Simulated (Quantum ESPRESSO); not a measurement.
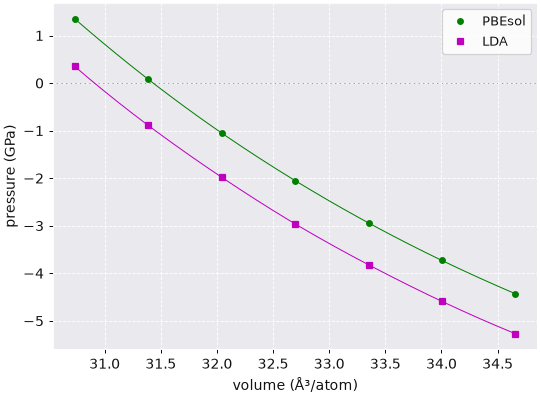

Pressure against volume, with one curve for each functional, for Te (space group C2/m).

Settings that differ: PBEsol: potentials GBRV-1.5-PBEsol; LDA: potentials GBRV-1.5-LDA.

The fitted equilibrium volumes, smallest first, are LDA 30.921, PBEsol 31.434 Å³/atom. The fitted bulk moduli, smallest first, are PBEsol 57.1, LDA 60.1 GPa. For PBEsol, the pressure falls from 1.35 GPa at volume 30.73 Å³/atom to −4.43 GPa at 34.66 Å³/atom, and changes sign near 31.43 Å³/atom. For LDA, the pressure falls from 0.35 GPa at volume 30.73 Å³/atom to −5.27 GPa at 34.66 Å³/atom, and changes sign near 30.92 Å³/atom.

How it was computed, with Quantum ESPRESSO 7.5: plane-wave DFT, no spin polarisation; energies at scaled volumes of the given cell, shape and fractions fixed, counted from the fit's minimum, third-order Birch-Murnaghan fit. All runs: no spin polarisation.

- k mesh: 7×7×5
- occupations: Fermi–Dirac
- smearing width: 0.05 eV
- wave cutoff: 612.3 eV
- density cutoff: 4898 eV

Note: the atomic fractions, and in a volume scan the shape, are frozen while scaling, which makes layered, chain and framework solids too stiff.

Wall-clock times with 3 atoms in the input: LDA single point (7 runs), 24 to 31 s each; PBEsol single point (7 runs), 27 to 32 s each; LDA equation of state, 3.1 min; PBEsol equation of state, 3.3 min. They ran on 2 MPI ranks of Arm Neoverse V2. This isn't a like-for-like benchmark. The hosts were shared with other jobs, which can slow a run.
